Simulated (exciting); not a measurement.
## Tm: 7 runs along one coordinate

System: Tm (1 atom in the cell).
Method: Kohn-Sham DFT of a periodic cell, PBEsol, all-electron LAPW+lo, shipped species files, spin-polarised (exciting sodium).

The 7 runs differ only in the geometry, by an even scaling of the cell at fixed fractional positions. The structure derives from a Materials Project entry.

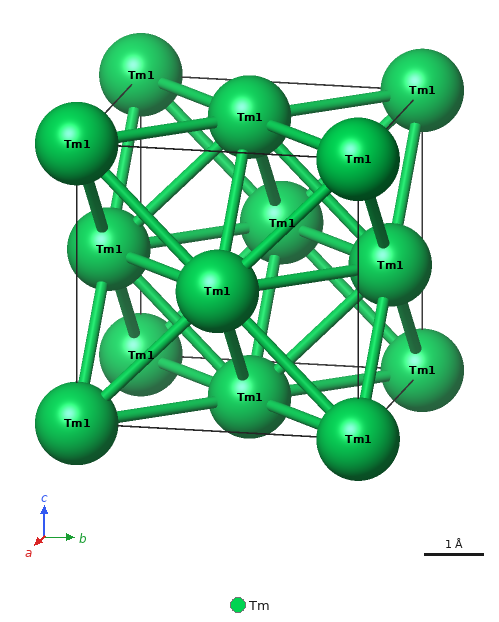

Figure 1. The structure of run 4 (ball-and-stick view of the cell 4 times as large as that of the calculation, set on its symmetry axes, seen slightly off an axis; atoms are numbered from 1 in the order of the input).

**Input of run 4**
```
<input>
  <title>Tm</title>
  <structure speciespath="./" tshift="false">
    <crystal scale="1">
      <basevect>0.000000000000 4.663892310647 4.663892310647</basevect>
      <basevect>4.663892310647 0.000000000000 4.663892310647</basevect>
      <basevect>4.663892310647 4.663892310647 0.000000000000</basevect>
    </crystal>
    <species speciesfile="Tm.xml" rmt="2.3">
      <atom coord="0.000000000000 0.000000000000 0.000000000000" bfcmt="0 0 -8"/>
    </species>
  </structure>
  <groundstate do="fromscratch" ngridk="9 9 9" rgkmax="9.5" gmaxvr="14" lmaxapw="10" lmaxmat="10" lmaxvr="8" xctype="GGA_PBE_SOL" stype="Fermi Dirac" swidth="0.00183747" nempty="22" ValenceRelativity="iora*" epsengy="1e-05" epspot="1e-05" maxscl="90" tforce="true" outputlevel="normal">
    <spin reducebf="0.5"/>
  </groundstate>
</input>
```

Command:
```bash
OMP_NUM_THREADS=1 exciting_smp
```

Lattice vectors (Å) and fractional positions of run 4:
```
   0.000000    2.468026    2.468026
   2.468026    0.000000    2.468026
   2.468026    2.468026    0.000000
Tm  0.000000  0.000000  0.000000
```

Run 6 has the same physical settings and fractional positions; its lattice vectors (Å) are:
```
   0.000000    2.500503    2.500503
   2.500503    0.000000    2.500503
   2.500503    2.500503    0.000000
```

**Results, with one run withheld**

```csv
run,volume per atom (Å³),"free energy per atom, from the lowest run given (meV)"
1,28.262,26.74
2,28.864,17.16
3,29.465,10.42
4,30.066,5.18
5,30.668,1.24
6,31.269,?
7,31.870,0.00
```

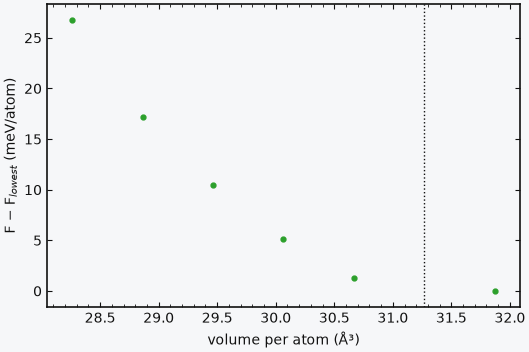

Figure 2. Free energy per atom of the runs given; the dotted line marks run 6.

What should run 6 give?

A cubic polynomial in V^(−2/3) (the Birch–Murnaghan form), fitted to the 6 runs given, misses them by at most 0.30 meV per atom. With x = V^(−2/3) − 0.10397 Å⁻², it reads F = 6.8102 + 3656.2 x + 4.3801e+05 x² − 8.1318e+06 x³ (meV per atom). At run 6 it gives −0.15 meV per atom, and the run itself gives −0.36. The fit has its minimum at 31.531 Å³ per atom, where V d²F/dV² gives 24 GPa: the bulk modulus at this level, since symmetry fixes the shape and the positions.

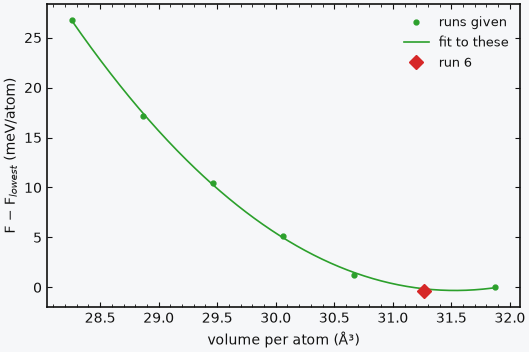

Figure 3. The fit and the withheld run.

**Some lines of the output (run 6)**
```
[...]
 Total energy                               :    -13577.88027311
 DOS at Fermi energy (states/Ha/cell)       :       301.21351209
 Absolute change in total energy   (target) :  0.694965E-05  ( 0.100000E-04)
 Total energy                               :    -13577.88028426
 DOS at Fermi energy (states/Ha/cell)       :       301.21348615
 Absolute change in total energy   (target) :  0.111517E-04  ( 0.100000E-04)
 Total energy                               :    -13577.88029257
 DOS at Fermi energy (states/Ha/cell)       :       301.21346863
 Absolute change in total energy   (target) :  0.831544E-05  ( 0.100000E-04)
 Total energy                               :    -13577.88028552
 DOS at Fermi energy (states/Ha/cell)       :       301.21348157
 Absolute change in total energy   (target) :  0.704808E-05  ( 0.100000E-04)
 Total energy                               :    -13577.88030024
 DOS at Fermi energy (states/Ha/cell)       :       301.21345000
```

Notes: Points of doubt noted for this run: forces with spin.

Wall-clock times: PBEsol single point, 3.3 min; PBEsol equation of state (6 runs), 2.9 to 3.6 min each. They ran on one thread of Arm Neoverse V1. Each time covers all that its run computed. The hosts were shared with other jobs, which can slow a run.
